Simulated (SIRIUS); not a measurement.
## A series of single points on RbBr

System: RbBr (Fm-3m, 2 atoms in the cell).
Method: Kohn-Sham DFT of a periodic cell, PBEsol, dojo-sr-pbesol-0.4.1-standard, no spin polarisation (SIRIUS 7.10.0).

The 7 runs differ only in the geometry, by an even scaling of the cell at fixed fractional positions. The structure derives from an entry of the Crystallography Open Database.

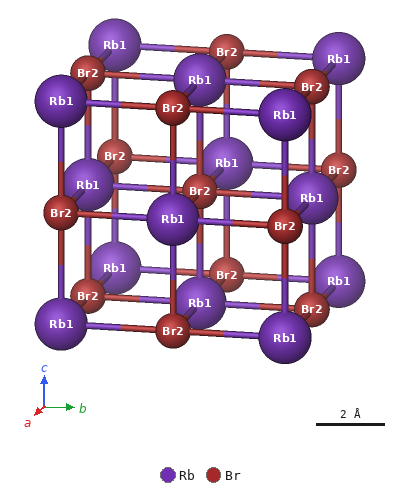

Figure 1. The structure of run 4 (ball-and-stick view of the cell 4 times as large as that of the calculation, set on its symmetry axes, seen slightly off an axis; atoms are numbered from 1 in the order of the input). An atom can appear more than once, as a periodic image.

### Input of run 4
```
{
  "control": {
    "processing_unit": "cpu",
    "verbosity": 2,
    "num_bands_to_print": 15,
    "print_forces": true,
    "print_stress": true
  },
  "parameters": {
    "electronic_structure_method": "pseudopotential",
    "xc_functionals": ["XC_GGA_X_PBE_SOL", "XC_GGA_C_PBE_SOL"],
    "gk_cutoff": 6.8,
    "pw_cutoff": 13.6,
    "ngridk": [7, 7, 7],
    "shiftk": [0, 0, 0],
    "smearing": "fermi_dirac",
    "smearing_width": 0.0018374661,
    "num_bands": 15,
    "num_mag_dims": 0,
    "num_dft_iter": 100,
    "energy_tol": 1e-08,
    "density_tol": 1e-06
  },
  "iterative_solver": {
    "type": "davidson",
    "min_tolerance": 1e-09,
    "tolerance_scale": [0.1, 0.25]
  },
  "mixer": {
    "type": "anderson",
    "beta": 0.7,
    "max_history": 8
  },
  "settings": {
    "tol_ne": 1e-10,
    "pseudo_grid_cutoff": 6.5
  },
  "unit_cell": {
    "lattice_vectors": [
      [0.0, 6.476091429093, 6.476091429093],
      [6.476091429093, 0.0, 6.476091429093],
      [6.476091429093, 6.476091429093, 0.0]
    ],
    "atom_coordinate_units": "lattice",
    "atom_types": ["Rb", "Br"],
    "atom_files": {
      "Rb": "Rb.json",
      "Br": "Br.json"
    },
    "atoms": {
      "Rb": [
        [0.0, 0.0, 0.0]
      ],
      "Br": [
        [0.5, 0.5, 0.5]
      ]
    }
  }
}
```

Command:
```bash
upf_to_json Rb.upf
upf_to_json Br.upf
OMP_NUM_THREADS=1 sirius.scf --input=sirius.json --output=out.json --task=0
```

Run 3 differs from it as follows:
```diff
-      [0.0, 6.476091429093, 6.476091429093],
-      [6.476091429093, 0.0, 6.476091429093],
-      [6.476091429093, 6.476091429093, 0.0]
+      [0.0, 6.432626418646, 6.432626418646],
+      [6.432626418646, 0.0, 6.432626418646],
+      [6.432626418646, 6.432626418646, 0.0]
```

### Results, with one run withheld

| run | volume per atom (Å³) | free energy per atom, from the lowest run given (meV) | pressure (GPa) | gap on the mesh (eV) |
| --- | --- | --- | --- | --- |
| 1 | 37.833 | 6.11 | 0.92 | 4.36 |
| 2 | 38.638 | 2.39 | 0.55 | 4.31 |
| 3 | 39.443 | ? | ? | ? |
| 4 | 40.248 | 0.00 | −0.07 | 4.21 |
| 5 | 41.053 | 0.95 | −0.32 | 4.17 |
| 6 | 41.858 | 3.10 | −0.55 | 4.13 |
| 7 | 42.663 | 6.33 | −0.75 | 4.09 |

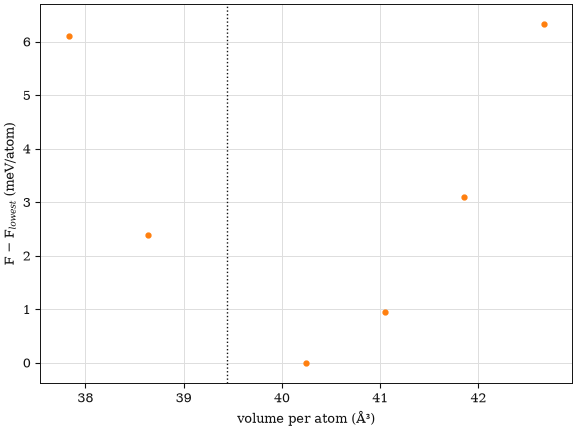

Figure 2. Free energy per atom of the runs given; the dotted line marks run 3.

Fit the runs given and predict run 3.

A cubic polynomial in V^(−2/3) (the Birch–Murnaghan form), fitted to the 6 runs given, misses them by under 0.01 meV per atom. With x = V^(−2/3) − 0.08504 Å⁻², it reads F = 0.033944 − 370.32 x + 5.3266e+05 x² + 3.5334e+06 x³ (meV per atom). At run 3 it gives 0.42 meV per atom, and the run itself gives 0.42. The slope of the fit gives a pressure −dF/dV of 0.23 GPa there, and the run prints 0.22 GPa. The fit has its minimum at 40.079 Å³ per atom, where V d²F/dV² gives 13.9 GPa: the bulk modulus at this level, since symmetry fixes the shape and the positions. The gap on the mesh goes, without turning, from 4.36 eV in run 1 to 4.09 eV in run 7; run 3 has 4.26 eV. These are gaps of this functional on this mesh, which can miss the band edges; they aren't the measured gap.

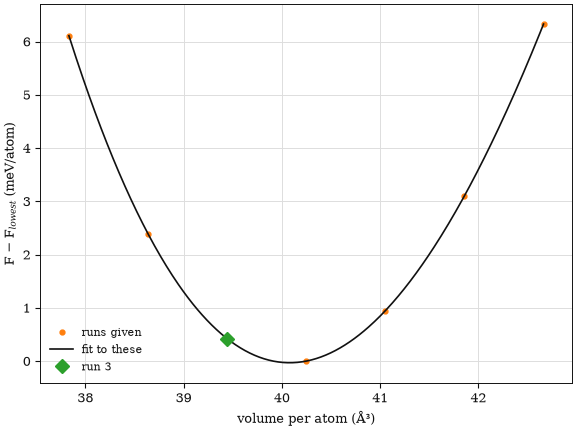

Figure 3. The fit and the withheld run.

### Some lines of the output (run 3)
```
[...]
[find] Total energy                   :     -42.88811568 (Ha),     -85.77623135 (Ry)
[find] Free energy (E-TS)             :     -42.88811568 (Ha),     -85.77623135 (Ry)
[find] band gap (eV)                  :       4.25929888
[find] Efermi                         :       0.12760643
[find] Total energy                   :     -42.88811571 (Ha),     -85.77623142 (Ry)
[find] Free energy (E-TS)             :     -42.88811571 (Ha),     -85.77623142 (Ry)
[find] band gap (eV)                  :       4.25992320
[find] Efermi                         :       0.12761268
[find] Total energy                   :     -42.88811571 (Ha),     -85.77623143 (Ry)
[find] Free energy (E-TS)             :     -42.88811571 (Ha),     -85.77623143 (Ry)
[find] band gap (eV)                  :       4.25991317
[find] Efermi                         :       0.12761286
[find] band gap (eV)                  :       4.25986294
[find] Efermi                         :       0.12761272
```

Cost: 7 timed runs behind this (PBEsol single point; inputs of 2 atoms) took 25 to 28 s of wall time each (median 27 s), on one thread of Arm Neoverse V2. The hosts were shared, so the times are rough.
